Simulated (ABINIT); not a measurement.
# Geometry relaxation, with input and output: Ge (part 3 of 3)

The same run, continued: Ge (2 atoms in the cell); Kohn-Sham DFT of a periodic cell, r2SCAN, JTH PAW PBE v2.0, no spin polarisation (ABINIT 10.8.3); cutoff 707.5 eV, 5×5×3 k-mesh, fermi-dirac of 0.05 eV. The structure derives from a Materials Project entry.

Geometry of the input (Å; fractional positions):
```
1.4881  -2.5947  0.0000
1.4881  2.5947  0.0000
0.0000  0.0000  4.7276
Ge 0.3334  0.6666  0.2500
Ge 0.6666  0.3334  0.7500
```

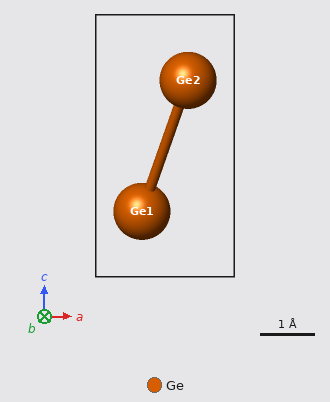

*The geometry at step 2 of the log (ball-and-stick view of the cell of the calculation, along the b axis; atoms are numbered from 1 in the order of the input).*

Log, continued:
```
--- !ResultsGS
iteration_state: {dtset: 1, itime: 4, icycle: 1, }
comment   : Summary of ground state results
lattice_vectors:
- [  2.8163530,  -4.8905829,   0.0000000, ]
- [  2.8163530,   4.8905829,   0.0000000, ]
- [  0.0000000,   0.0000000,   9.2349290, ]
lattice_lengths: [   5.64355,    5.64355,    9.23493, ]
lattice_angles: [ 90.000,  90.000, 120.127, ] # degrees, (23, 13, 12)
lattice_volume:   2.5439658E+02
convergence: {deltae:  1.745E-09, res2:  4.149E-08, residm:  3.571E-06, diffor: null, }
etotal    :  -1.76745490E+02
entropy   :   0.00000000E+00
fermie    :   3.28456976E-01
cartesian_stress_tensor: # hartree/bohr^3
- [ -5.07914054E-06,   0.00000000E+00,   0.00000000E+00, ]
- [  0.00000000E+00,   1.31379303E-06,   0.00000000E+00, ]
- [  0.00000000E+00,   0.00000000E+00,  -9.92364202E-07, ]
pressure_GPa:   4.6659E-02
xred      :
- [  3.3362E-01,   6.6638E-01,   2.5000E-01, Ge]
- [  6.6638E-01,   3.3362E-01,   7.5000E-01, Ge]
cartesian_forces: # hartree/bohr
- [ -5.88003925E-21,  -3.37670745E-05,  -0.00000000E+00, ]
- [  5.88003925E-21,   3.37670745E-05,  -0.00000000E+00, ]
force_length_stats: {min:   3.37670745E-05, max:   3.37670745E-05, mean:   3.37670745E-05, }
...

 Integrated electronic density in atomic spheres:
 ------------------------------------------------
 Atom  Sphere_radius  Integrated_density
    1        2.30477         12.16033647
    2        2.30477         12.16033647

---OUTPUT-----------------------------------------------------------------------

 Cartesian coordinates (xcart) [bohr]
  2.81635297905245E+00  1.62736198188470E+00  2.30873225592963E+00
  2.81635297905245E+00 -1.62736198188470E+00  6.92619676778889E+00
 Reduced coordinates (xred)
  3.33622901060864E-01  6.66377098939136E-01  2.50000000000000E-01
  6.66377098939136E-01  3.33622901060864E-01  7.50000000000000E-01
 Cartesian forces (fcart) [Ha/bohr]; max,rms= 3.37671E-05 1.94954E-05 (free atoms)
 -5.88003925450283E-21 -3.37670745345982E-05 -0.00000000000000E+00
  5.88003925450283E-21  3.37670745345982E-05 -0.00000000000000E+00
 Gradient of E wrt nuclear positions in reduced coordinates (gred)
 -1.65140676473673E-04  1.65140676473673E-04  0.00000000000000E+00
  1.65140676473673E-04 -1.65140676473673E-04 -0.00000000000000E+00
 Scale of Primitive Cell (acell) [bohr]
  5.64354896890883E+00  5.64354896890883E+00  9.23492902371852E+00
 Real space primitive translations (rprimd) [bohr]
  2.81635297905245E+00 -4.89058287547142E+00  0.00000000000000E+00
  2.81635297905245E+00  4.89058287547142E+00  0.00000000000000E+00
  0.00000000000000E+00  0.00000000000000E+00  9.23492902371852E+00
 Unitary Cell Volume (ucvol) [Bohr^3]=  2.54396578108355E+02
 Angles (23,13,12)= [degrees]
  9.00000000000000E+01  9.00000000000000E+01  1.20127072238373E+02
 Lengths [Bohr]
  5.64354896890883E+00  5.64354896890883E+00  9.23492902371852E+00
 Stress tensor in cartesian coordinates (strten) [Ha/bohr^3]
 -5.07914053562986E-06  0.00000000000000E+00  0.00000000000000E+00
  0.00000000000000E+00  1.31379303434931E-06  0.00000000000000E+00
  0.00000000000000E+00  0.00000000000000E+00 -9.92364201778118E-07
 Total energy (etotal) [Ha]= -1.76745489932320E+02

 Difference of energy with previous step (new-old):
           Absolute (Ha)=-5.68155E-06
           Relative     =-3.21454E-08

--- Iteration: ( 5/60) Internal Cycle: (1/1)
--------------------------------------------------------------------------------

---SELF-CONSISTENT-FIELD CONVERGENCE--------------------------------------------

--- !BeginCycle
iteration_state: {dtset: 1, itime: 5, icycle: 1, }
solver: {iscf: 17, nstep: 100, nline: 4, wfoptalg: 10, }
tolerances: {tolvrs: 1.00E-07, }
...

     iter   Etot(hartree)      deltaE(h)  residm     nres2
 ETOT  1  -176.74549011177    -1.767E+02 3.490E-04 5.258E-03
 ETOT  2  -176.74549066979    -5.580E-07 1.714E-04 6.327E-04
 ETOT  3  -176.74549090884    -2.391E-07 1.289E-06 9.053E-05
 ETOT  4  -176.74549082067     8.818E-08 2.204E-06 6.378E-06
 ETOT  5  -176.74549082369    -3.027E-09 4.401E-06 6.259E-07
 ETOT  6  -176.74549082910    -5.404E-09 1.366E-06 8.063E-08

 At SCF step    6       nres2   =  8.06E-08 < tolvrs=  1.00E-07 =>converged.

Result for kinetic energy density :

--------------------------------------------------------------------------------
 Total kinetic energy density [Ha/Bohr^3]
)     Maximum=    5.3291E-01  at reduced coord.    0.6750    0.4500    0.7500
)     Minimum=    5.3048E-03  at reduced coord.    0.0000    0.0000    0.0000
   Integrated=    1.2808E+01
--------------------------------------------------------------------------------

 Cartesian components of stress tensor (hartree/bohr^3)
  sigma(1 1)= -1.83952826E-06  sigma(3 2)=  0.00000000E+00
  sigma(2 2)=  1.90436753E-06  sigma(3 1)=  0.00000000E+00
  sigma(3 3)=  1.02551593E-06  sigma(2 1)=  0.00000000E+00

--- !ResultsGS
iteration_state: {dtset: 1, itime: 5, icycle: 1, }
comment   : Summary of ground state results
lattice_vectors:
- [  2.8188705,  -4.8893445,   0.0000000, ]
- [  2.8188705,   4.8893445,   0.0000000, ]
- [  0.0000000,   0.0000000,   9.2373973, ]
lattice_lengths: [   5.64373,    5.64373,    9.23740, ]
lattice_angles: [ 90.000,  90.000, 120.070, ] # degrees, (23, 13, 12)
lattice_volume:   2.5462754E+02
convergence: {deltae: -5.404E-09, res2:  8.063E-08, residm:  1.366E-06, diffor: null, }
etotal    :  -1.76745491E+02
entropy   :   0.00000000E+00
fermie    :   3.27979068E-01
cartesian_stress_tensor: # hartree/bohr^3
- [ -1.83952826E-06,   0.00000000E+00,   0.00000000E+00, ]
- [  0.00000000E+00,   1.90436753E-06,   0.00000000E+00, ]
- [  0.00000000E+00,   0.00000000E+00,   1.02551593E-06, ]
pressure_GPa:  -1.0693E-02
xred      :
- [  3.3374E-01,   6.6626E-01,   2.5000E-01, Ge]
- [  6.6626E-01,   3.3374E-01,   7.5000E-01, Ge]
cartesian_forces: # hartree/bohr
- [  3.27814055E-21,  -3.60280509E-05,  -0.00000000E+00, ]
- [ -3.27814055E-21,   3.60280509E-05,  -0.00000000E+00, ]
force_length_stats: {min:   3.60280509E-05, max:   3.60280509E-05, mean:   3.60280509E-05, }
...

 Integrated electronic density in atomic spheres:
 ------------------------------------------------
 Atom  Sphere_radius  Integrated_density
    1        2.30477         12.16059010
    2        2.30477         12.16059010

---OUTPUT-----------------------------------------------------------------------

 Cartesian coordinates (xcart) [bohr]
  2.81887045015624E+00  1.62581340593302E+00  2.30934932684522E+00
  2.81887045015624E+00 -1.62581340593302E+00  6.92804798053566E+00
 Reduced coordinates (xred)
  3.33739123201483E-01  6.66260876798517E-01  2.50000000000000E-01
  6.66260876798517E-01  3.33739123201483E-01  7.50000000000000E-01
 Cartesian forces (fcart) [Ha/bohr]; max,rms= 3.60281E-05 2.08008E-05 (free atoms)
  3.27814055090957E-21 -3.60280509244149E-05 -0.00000000000000E+00
 -3.27814055090957E-21  3.60280509244149E-05 -0.00000000000000E+00
 Gradient of E wrt nuclear positions in reduced coordinates (gred)
 -1.76153552508733E-04  1.76153552508733E-04 -0.00000000000000E+00
  1.76153552508733E-04 -1.76153552508733E-04 -0.00000000000000E+00
 Scale of Primitive Cell (acell) [bohr]
  5.64373282683668E+00  5.64373282683668E+00  9.23739730738089E+00
 Real space primitive translations (rprimd) [bohr]
  2.81887045015624E+00 -4.88934449655062E+00  0.00000000000000E+00
  2.81887045015624E+00  4.88934449655063E+00  0.00000000000000E+00
  0.00000000000000E+00  0.00000000000000E+00  9.23739730738089E+00
 Unitary Cell Volume (ucvol) [Bohr^3]=  2.54627539930816E+02
 Angles (23,13,12)= [degrees]
  9.00000000000000E+01  9.00000000000000E+01  1.20070228797663E+02
 Lengths [Bohr]
  5.64373282683668E+00  5.64373282683668E+00  9.23739730738089E+00
 Stress tensor in cartesian coordinates (strten) [Ha/bohr^3]
 -1.83952826248238E-06  0.00000000000000E+00  0.00000000000000E+00
  0.00000000000000E+00  1.90436753079101E-06  0.00000000000000E+00
  0.00000000000000E+00  0.00000000000000E+00  1.02551592510991E-06
 Total energy (etotal) [Ha]= -1.76745490829099E+02

 Difference of energy with previous step (new-old):
           Absolute (Ha)=-8.96779E-07
           Relative     =-5.07384E-09

 At Broyd/MD step   5, gradients are converged :
  max grad (force/stress) = 1.9044E-04 < tolmxf= 5.0000E-04 ha/bohr (free atoms)

================================================================================

 ----iterations are completed or convergence reached----

 Mean square residual over all n,k,spin=   44.949E-10; max=  13.656E-07
 reduced coordinates (array xred) for    2 atoms
       0.333739123201      0.666260876799      0.250000000000
       0.666260876799      0.333739123201      0.750000000000
 rms dE/dt=  1.4383E-04; max dE/dt=  1.7615E-04; dE/dt below (all hartree)
    1      -0.000176153553      0.000176153553      0.000000000000
    2       0.000176153553     -0.000176153553      0.000000000000

 cartesian coordinates (angstrom) at end:
    1      1.49168200169859     0.86034340301668     1.22205503495162
    2      1.49168200169859    -0.86034340301668     3.66616510485485

 cartesian forces (hartree/bohr) at end:
    1      0.00000000000000    -0.00003602805092    -0.00000000000000
    2     -0.00000000000000     0.00003602805092    -0.00000000000000
 frms,max,avg= 2.0800805E-05 3.6028051E-05   0.000E+00  0.000E+00  0.000E+00 h/b

 cartesian forces (eV/Angstrom) at end:
    1      0.00000000000000    -0.00185263686693    -0.00000000000000
    2     -0.00000000000000     0.00185263686693    -0.00000000000000
 frms,max,avg= 1.0696204E-03 1.8526369E-03   0.000E+00  0.000E+00  0.000E+00 e/A
 length scales=  5.643732826837  5.643732826837  9.237397307381 bohr
              =  2.986534794361  2.986534794361  4.888220139806 angstroms
 Fermi (or HOMO) energy (hartree) =   0.32798   Average Vxc (hartree)=  -0.41491
 Eigenvalues (hartree) for nkpt=  18  k points:
 kpt#   1, nband= 18, wtk=  0.01333, kpt=  0.0000  0.0000  0.0000 (reduced coord)
  -0.60398   -0.60394   -0.60389   -0.60372   -0.60368   -0.60366   -0.60250   -0.60245
  -0.60016   -0.60015   -0.17766    0.02847    0.11689    0.59595    0.59743    0.67018
   0.67035    0.68429
      occupation numbers for kpt#   1
   2.00000    2.00000    2.00000    2.00000    2.00000    2.00000    2.00000    2.00000
   2.00000    2.00000    2.00000    2.00000    2.00000    0.00000    0.00000    0.00000
   0.00000    0.00000
 prteigrs : prtvol=0 or 1, do not print more k-points.

 Fermi (or HOMO) energy (eV) =   8.92477   Average Vxc (eV)= -11.29035
 Eigenvalues (   eV  ) for nkpt=  18  k points:
 kpt#   1, nband= 18, wtk=  0.01333, kpt=  0.0000  0.0000  0.0000 (reduced coord)
 -16.43511  -16.43413  -16.43263  -16.42810  -16.42708  -16.42640  -16.39475  -16.39339
 -16.33111  -16.33099   -4.83425    0.77459    3.18064   16.21651   16.25692   18.23660
  18.24125   18.62052
 prteigrs : prtvol=0 or 1, do not print more k-points.

--- !EnergyTerms
iteration_state     : {dtset: 1, itime: 5, icycle: 1, }
comment             : Components of total free energy in Hartree
kinetic             :  1.28081921126453E+01
hartree             :  3.38466850126705E+01
xc                  : -4.27867832520332E+00
Ewald energy        : -1.12526139290122E+02
psp_core            :  4.45644977574211E+00
local_psp           : -1.20759334947290E+02
PAW spherical_terms :  9.70751415014486E+00
internal            : -1.76745311511412E+02
'-kT*entropy'       : -3.91101384903803E-04
total_energy        : -1.76745702612797E+02
total_energy_eV     : -4.80949558111411E+03
...

--- !EnergyTermsDC
iteration_state     : {dtset: 1, itime: 5, icycle: 1, }
comment             : '"Double-counting" decomposition of free energy'
band_energy         : -1.10413873152316E+01
Ewald energy        : -1.12526139290122E+02
psp_core            :  4.45644977574211E+00
xc_dc               : -3.24050257814780E+01
PAW spherical_terms : -2.52289971166243E+01
internal            : -1.76745099727714E+02
'-kT*entropy'       : -3.91101384903803E-04
total_energy_dc     : -1.76745490829099E+02
total_energy_dc_eV  : -4.80948981818609E+03
...

--- !EnergyTermsWithPAWCore
iteration_state     : {dtset: 1, itime: 5, icycle: 1, }
comment             : 'Components of total free energy, including PAW core contributions'
Total energy        : -4.19853495798065E+03
Total energy DC     : -4.19853474619695E+03
Total energy (eV)   : -1.14247956408865E+05
Total energy DC (eV): -1.14247950645937E+05
...

 rms coord change=  2.3882E-04   atom, delta coord (reduced):
     1        0.000292493201     -0.000292493201      0.000000000000
     2       -0.000292493201      0.000292493201      0.000000000000

 Cartesian components of stress tensor (hartree/bohr^3)
  sigma(1 1)= -1.83952826E-06  sigma(3 2)=  0.00000000E+00
  sigma(2 2)=  1.90436753E-06  sigma(3 1)=  0.00000000E+00
  sigma(3 3)=  1.02551593E-06  sigma(2 1)=  0.00000000E+00

-Cartesian components of stress tensor (GPa)         [Pressure= -1.0693E-02 GPa]
- sigma(1 1)= -5.41207900E-02  sigma(3 2)=  0.00000000E+00
- sigma(2 2)=  5.60284271E-02  sigma(3 1)=  0.00000000E+00
- sigma(3 3)=  3.01717202E-02  sigma(2 1)=  0.00000000E+00

== END DATASET(S) ==============================================================
================================================================================

 -outvars: echo values of variables after computation  --------
            acell      5.6437328268E+00  5.6437328268E+00  9.2373973074E+00 Bohr
           etotal     -1.7674549083E+02
            fcart      3.2781405509E-21 -3.6028050924E-05 -0.0000000000E+00
                      -3.2781405509E-21  3.6028050924E-05 -0.0000000000E+00
            rprim      4.9946915218E-01 -8.6633167206E-01  0.0000000000E+00
                       4.9946915218E-01  8.6633167206E-01  0.0000000000E+00
                       0.0000000000E+00  0.0000000000E+00  1.0000000000E+00
           strten     -1.8395282625E-06  1.9043675308E-06  1.0255159251E-06
                       0.0000000000E+00  0.0000000000E+00  0.0000000000E+00
           xangst      1.4916820017E+00  8.6034340302E-01  1.2220550350E+00
                       1.4916820017E+00 -8.6034340302E-01  3.6661651049E+00
             xred      3.3373912320E-01  6.6626087680E-01  2.5000000000E-01
                       6.6626087680E-01  3.3373912320E-01  7.5000000000E-01
 Calculation completed.
```

Trajectory as extended XYZ (Å, eV, eV/Å), 5 frames, from step=0 to step=4:
```
2
Lattice="1.4881 -2.5947 0.0000 1.4881 2.5947 0.0000 0.0000 0.0000 4.7276" Properties=species:S:1:pos:R:3:forces:R:3 step=0 energy=-4809.45503
Ge    1.4881    0.8643    1.1819    0.0000   0.0035   0.0000
Ge    1.4881   -0.8643    3.5457    0.0000  -0.0035   0.0000
2
Lattice="1.4884 -2.5942 0.0000 1.4884 2.5942 0.0000 0.0000 0.0000 4.7726" Properties=species:S:1:pos:R:3:forces:R:3 step=1 energy=-4809.47220
Ge    1.4884    0.8642    1.1931    0.0000   0.0013   0.0000
Ge    1.4884   -0.8642    3.5794    0.0000  -0.0013   0.0000
2
Lattice="1.4883 -2.5875 0.0000 1.4883 2.5875 0.0000 0.0000 0.0000 4.8796" Properties=species:S:1:pos:R:3:forces:R:3 step=2 energy=-4809.48964
Ge    1.4883    0.8614    1.2199    0.0000  -0.0015   0.0000
Ge    1.4883   -0.8614    3.6597    0.0000   0.0015   0.0000
2
Lattice="1.4904 -2.5880 0.0000 1.4904 2.5880 0.0000 0.0000 0.0000 4.8869" Properties=species:S:1:pos:R:3:forces:R:3 step=3 energy=-4809.48979
Ge    1.4904    0.8612    1.2217    0.0000  -0.0017   0.0000
Ge    1.4904   -0.8612    3.6652    0.0000   0.0017   0.0000
2
Lattice="1.4917 -2.5873 0.0000 1.4917 2.5873 0.0000 0.0000 0.0000 4.8882" Properties=species:S:1:pos:R:3:forces:R:3 step=4 energy=-4809.48982
Ge    1.4917    0.8603    1.2221    0.0000  -0.0019   0.0000
Ge    1.4917   -0.8603    3.6662    0.0000   0.0019   0.0000
```

Summary:

```csv
quantity,value
outcome,converged
space group (tolerance 0.01 Å),Cmcm (63) → P6₃/mmc (194)
electrons treated,28
free energy,−4809.4898 eV
Fermi energy,8.925 eV
gap on the k-point mesh,none (metallic)
pressure,−0.01 GPa
final volume,37.73 Å³
largest force (length of the vector) at the end,0.002 eV/Å
final cell,"a = 2.987 Å, b = 2.987 Å, c = 4.888 Å, α = 90.00°, β = 90.00°, γ = 120.07°"
hardware,"1 thread of Arm Neoverse V1, 24 GiB of memory available, shared host"
wall time,4.9 min
peak memory,0.17 GiB
```

The k-point mesh is coarse for a cell of this size, so the results may not be converged.
